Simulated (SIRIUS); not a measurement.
## Energy of Mg2Ge along an even scaling of the cell

System: Mg2Ge (Fm-3m, 3 atoms in the cell).
Method: Kohn-Sham DFT of a periodic cell, PBEsol, dojo-sr-pbesol-0.4.1-standard, no spin polarisation (SIRIUS 7.12.0).

The 7 runs differ only in the geometry, by an even scaling of the cell at fixed fractional positions. The structure derives from an entry of the Crystallography Open Database.

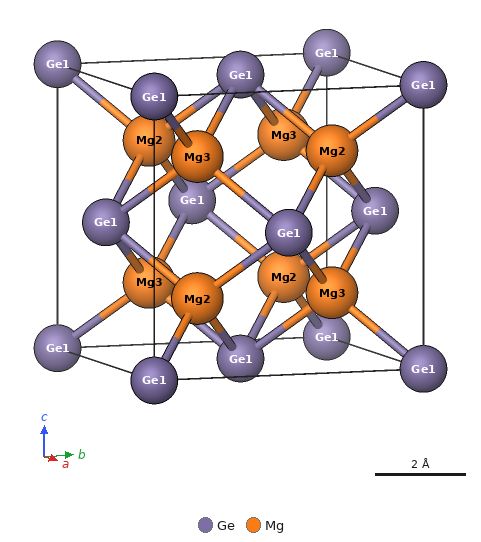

Figure 1. The structure of run 4 (ball-and-stick view of the cell 4 times as large as that of the calculation, set on its symmetry axes, seen slightly off an axis; atoms are numbered from 1 in the order of the input). An atom can appear more than once, as a periodic image.

## Input of run 4
```
{
  "control": {
    "processing_unit": "cpu",
    "verbosity": 2,
    "num_bands_to_print": 26,
    "print_forces": true,
    "print_stress": true
  },
  "parameters": {
    "electronic_structure_method": "pseudopotential",
    "xc_functionals": ["XC_GGA_X_PBE_SOL", "XC_GGA_C_PBE_SOL"],
    "gk_cutoff": 9.2,
    "pw_cutoff": 18.4,
    "ngridk": [7, 7, 7],
    "shiftk": [0, 0, 0],
    "smearing": "fermi_dirac",
    "smearing_width": 0.0018374661,
    "num_bands": 26,
    "num_mag_dims": 0,
    "num_dft_iter": 100,
    "energy_tol": 1e-08,
    "density_tol": 1e-06
  },
  "iterative_solver": {
    "type": "davidson",
    "min_tolerance": 1e-10
  },
  "mixer": {
    "type": "anderson",
    "beta": 0.7,
    "max_history": 8
  },
  "settings": {
    "tol_ne": 1e-10,
    "pseudo_grid_cutoff": 6.5
  },
  "unit_cell": {
    "lattice_vectors": [
      [0.0, 6.026336611432, 6.026336611432],
      [6.026336611432, 0.0, 6.026336611432],
      [6.026336611432, 6.026336611432, 0.0]
    ],
    "atom_coordinate_units": "lattice",
    "atom_types": ["Ge", "Mg"],
    "atom_files": {
      "Ge": "Ge.json",
      "Mg": "Mg.json"
    },
    "atoms": {
      "Ge": [
        [0.0, 0.0, 0.0]
      ],
      "Mg": [
        [0.75, 0.75, 0.75],
        [0.25, 0.25, 0.25]
      ]
    }
  }
}
```

Command:
```bash
upf_to_json Ge.upf
upf_to_json Mg.upf
OMP_NUM_THREADS=1 sirius.scf --input=sirius.json --output=out.json --task=0
```

Run 3 differs from it as follows:
```diff
-      [0.0, 6.026336611432, 6.026336611432],
-      [6.026336611432, 0.0, 6.026336611432],
-      [6.026336611432, 6.026336611432, 0.0]
+      [0.0, 5.985890180521, 5.985890180521],
+      [5.985890180521, 0.0, 5.985890180521],
+      [5.985890180521, 5.985890180521, 0.0]
```

## Results, with one run withheld

```csv
run,volume per atom (Å³),"free energy per atom, from the lowest run given (meV)",pressure (GPa),gap on the mesh (eV)
1,20.324,11.36,3.28,0.17
2,20.756,4.27,1.95,0.18
3,21.188,?,?,?
4,21.621,0.00,−0.33,0.22
5,22.053,2.18,−1.31,0.23
6,22.486,6.87,−2.19,0.25
7,22.918,13.82,−2.98,0.26
```

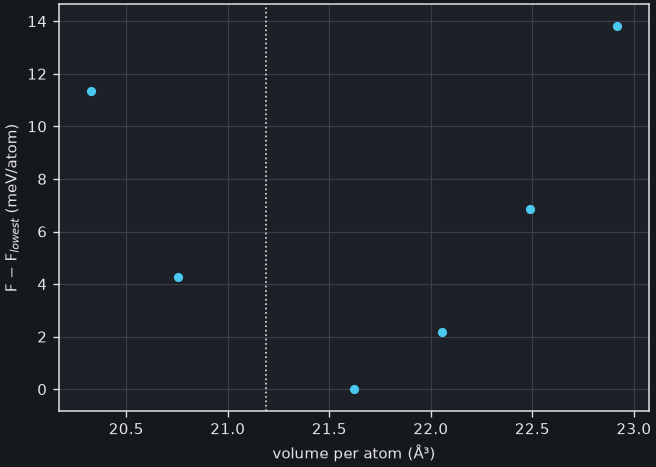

Figure 2. Free energy per atom of the runs given; the dotted line marks run 3.

What should run 3 give?

A cubic polynomial in V^(−2/3) (the Birch–Murnaghan form), fitted to the 6 runs given, misses them by under 0.01 meV per atom. With x = V^(−2/3) − 0.12869 Å⁻², it reads F = 0.088683 − 641.5 x + 4.7489e+05 x² + 2.4305e+05 x³ (meV per atom). At run 3 it gives 0.60 meV per atom, and the run itself gives 0.60. The slope of the fit gives a pressure −dF/dV of 0.77 GPa there, and the run prints 0.75 GPa. The fit has its minimum at 21.492 Å³ per atom, where V d²F/dV² gives 52.7 GPa: the bulk modulus at this level, since symmetry fixes the shape and the positions. The gap on the mesh goes, without turning, from 0.17 eV in run 1 to 0.26 eV in run 7; run 3 has 0.20 eV. These are gaps of this functional on this mesh, which can miss the band edges; they aren't the measured gap.

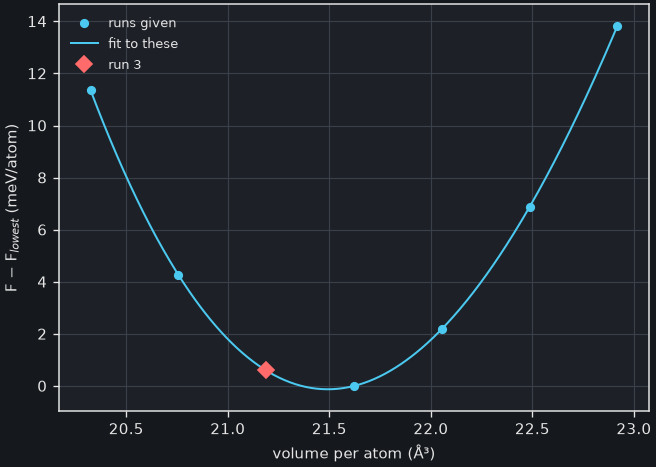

Figure 3. The fit and the withheld run.

## Some lines of the output (run 3)
```
[...]
[find] band gap (eV)                  :       0.20169868
[find] Efermi                         :       0.27335564
[find] Total energy                   :    -207.84352232 (Ha),    -415.68704465 (Ry)
[find] Free energy (E-TS)             :    -207.84356544 (Ha),    -415.68713087 (Ry)
[find] band gap (eV)                  :       0.20173079
[find] Efermi                         :       0.27335526
[find] Free energy (E-TS)             :    -207.84356544 (Ha),    -415.68713088 (Ry)
[find] band gap (eV)                  :       0.20172766
[find] Efermi                         :       0.27335535
[find] Total energy                   :    -207.84352233 (Ha),    -415.68704465 (Ry)
[find] band gap (eV)                  :       0.20173561
[find] Efermi                         :       0.27335523
[find] band gap (eV)                  :       0.20173159
[find] Efermi                         :       0.27335530
```

Time and hardware: 7 timed runs behind this (PBEsol single point; inputs of 3 atoms) took 53 to 64 s of wall time each (median 57 s), on one thread of AMD EPYC 7R43 (Zen 3). The hosts were shared, so the times are rough.
